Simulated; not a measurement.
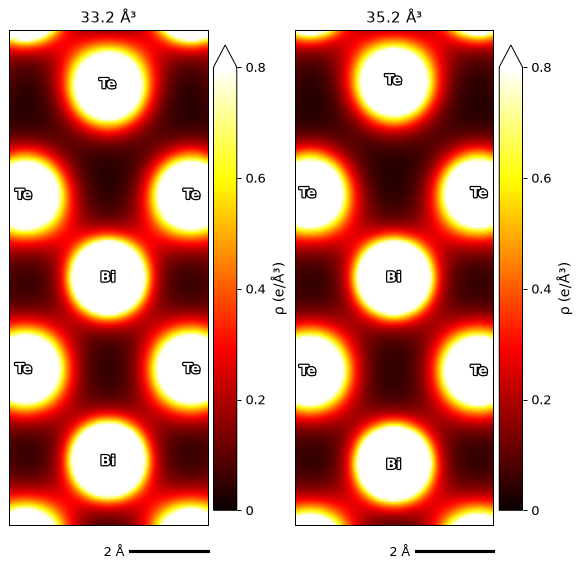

Bi2Te3. The valence charge density (pseudo) of cells scaled evenly to different volumes (given per atom above each panel), on the (111) plane of each (indices in the axes of the cell below), at one length scale and on one colour scale.

These are results of Kohn-Sham DFT of a periodic cell, PBEsol with D4, built-in PAW, not measurements.

The largest cell:

```
CELL_PARAMETERS angstrom
4.44372 0.00000 0.00000
-2.22186 1.28279 10.29944
2.22186 -3.84837 0.00000
ATOMIC_POSITIONS crystal
Bi 0.60000 0.80000 0.60000
Bi 0.40000 0.20000 0.40000
Te 0.79050 0.37150 0.79050
Te 0.20950 0.62850 0.20950
Te 0.00000 0.00000 0.00000
```

| volume (Å³/atom) | Bi–Te contact in the plane (Å) | ρ at its midpoint (e/Å³) | pressure (GPa) | 
| --- | --- | --- | --- |
| 33.19 | 3.054 | 0.293 | −0.8 | 
| 33.87 | 3.074 | ? | ? | 
| 35.23 | 3.115 | 0.269 | −3.6 | 

Question: Estimate the missing row, and compare with the calculation.

Answer: Over the known rows ln ρ falls by 1.40 per Å of Bi–Te distance (the line through the two), which gives 0.285 e/Å³ at 3.074 Å; the calculation gives 0.285 e/Å³. For the pressure, a straight line in volume between the neighbouring rows gives −1.7 GPa; the calculation gives −1.8.

Cost: 3 timed runs behind this (PBEsol+D4 single point; inputs of 5 atoms) took 32 to 35 s of wall time each, on 2 threads of Intel Xeon at 2.5 GHz (Skylake/Cascade Lake). Launch command: `dft run input.yaml --threads 2 --pin off --max-ram 5120MiB --backend cpu --events-out ev --progress --plain --runs-dir out`. The hosts were shared with other jobs. The program was a development build.
